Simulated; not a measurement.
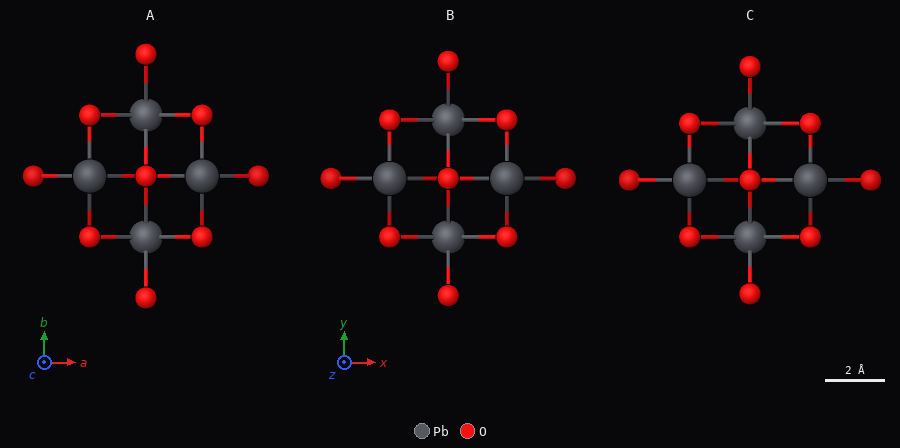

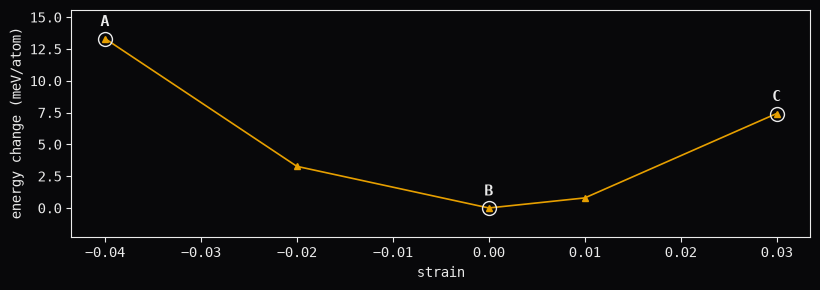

Energy scan for a crystal of PbO (P4/nmm), in which the cell is strained along x and oppositely along y, with the atoms kept at their fractional coordinates. x, y and z are the Cartesian axes of the input. The lettered frames are marked on the plot. A ball-and-stick model of the cell of the calculation, repeated 1 × 1 × 2 with one cell outlined, seen along the c axis.

Computed with DFT LDA, scalar-relativistic, plane waves, PAW. Settings: plane-wave cutoff 420 eV; k-point mesh 8 × 8 × 6; occupations gaussian; smearing width 0.05 eV; no spin polarisation. Energies (free energies at the smearing named) are counted from the cell as listed in its source, which wasn't relaxed.

**What does the scan show?**

Of the computed points the lowest is at the strain 0.00, 0.0 meV/atom. The end points stand at 13.3 meV/atom (−0.04) and 7.4 meV/atom (0.03). The unrelaxed reference is under a pressure of −1.8 GPa. The distortion takes the space group from P4/nmm to Pmmn. At the strain −0.04 the cell of the drawing goes a 3.974 → 3.815 Å, b 3.974 → 4.133 Å.

Run times: 5 of the runs behind this (LDA single point; inputs of 4 atoms) needed 6.3 to 10 s of wall time each (median 10 s), on one thread (processor not recorded). The program was a development build.
